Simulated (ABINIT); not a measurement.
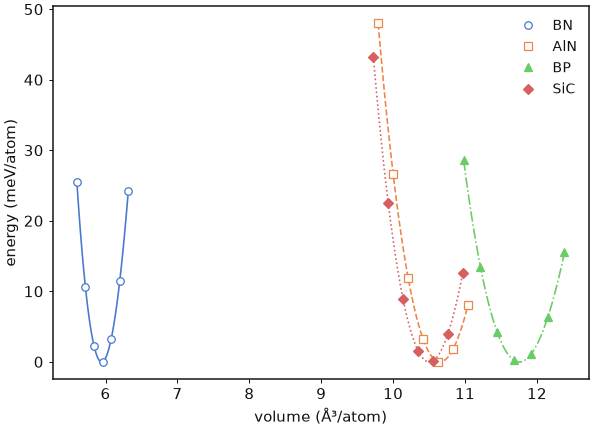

Computed with ABINIT 10.8.3: plane-wave DFT, no spin polarisation; energies at scaled volumes of the given cell, shape and fractions fixed, counted from the fit's minimum, third-order Birch-Murnaghan fit. Level: PBE.

- occupations: Fermi–Dirac
- smearing width: 0.05 eV
- potentials: PseudoDojo NC SR PBE v0.4.1 standard

Figure. Energy against volume, with one curve for each compound, for AlN, BN, BP and SiC (all in space group F-43m (No. 216)).

Settings that differ: BN: wave cutoff 1140 eV, k mesh 13×13×13; AlN: wave cutoff 1140 eV, k mesh 10×10×10; BP: wave cutoff 1030 eV, k mesh 10×10×10; SiC: wave cutoff 1120 eV, k mesh 10×10×10.

The fitted equilibrium volumes, smallest first, are BN 5.947, SiC 10.504, AlN 10.652, BP 11.755 Å³/atom. The fitted bulk moduli, smallest first, are BP 161.2, AlN 192.9, SiC 211.6, BN 371.2 GPa.

Caveats: pressures at fixed basis lie under the slope of the energies.

Input of one of the runs behind the figure:
```
ndtset 7
getwfk -1
scalecart1 3*0.9795861087
scalecart2 3*0.9864848297
scalecart3 3*0.9932883884
scalecart4 3*1.0000000000
scalecart5 3*1.0066227096
scalecart6 3*1.0131594038
scalecart7 3*1.0196128224

pp_dirpath "./"
pseudos "P.upf, B.upf"

acell 6.0638487579 6.0638487579 6.0638487579
rprim
     0.0000000000     0.7071067812     0.7071067812
     0.7071067812     0.0000000000     0.7071067812
     0.7071067812     0.7071067812     0.0000000000
ntypat 2
znucl 15 5
natom 2
typat 1 2
xred
     0.7500000000     0.7500000000     0.7500000000
     0.0000000000     0.0000000000     0.0000000000

ecut 38.0

kptopt 1
ngkpt 10 10 10
nshiftk 1
shiftk 0.0 0.0 0.0

ixc 11

nband 8
occopt 3
tsmear 0.05 eV

nstep 100
tolvrs 1.0e-10

iomode 3
prtwf 1
prtden 0
prteig 0
prtebands 0
enunit 2
```

Run as:
```bash
abinit run.abi > log 2>&1
```

Timing: 4 timed runs behind this (PBE equation of state; inputs of 2 atoms) needed 59 s to 1.9 min of wall time each, on one thread of various AMD EPYC and Arm Neoverse processors. The hosts were shared, so the times are rough.
